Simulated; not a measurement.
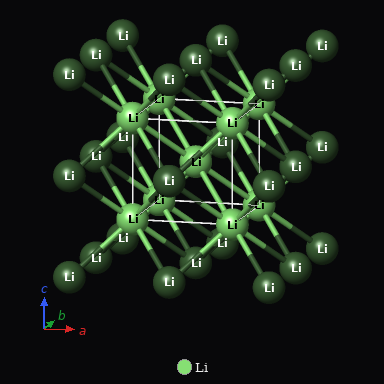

Crystal structure, ball-and-stick style, seen slightly off an axis. Lines trace the edges of the conventional unit cell. Neighbours across the faces are drawn wherever a bond reaches them, in fainter colours.

Question: What is the number of atoms per cell?

Answer: 2 (lithium), counting shared atoms by their share.

Question: Give the space group.

Answer: Im-3m (No. 229), with Li on 2a.

Question: Identify the structure type.

Answer: Body-centred cubic (W type).

Question: Describe the bonded network.

Answer: The bonds build a three-dimensional framework.

The structure was taken from a measured structure from the Crystallography Open Database. The cell was then strained or its atoms displaced on purpose. A calculation with the program used it as input.

Cost: the run behind this needed 1.3 s (wall time) on one thread of Arm Neoverse V2, with a peak memory of 0.27 GiB. The host was shared with other jobs. The program was a development build.
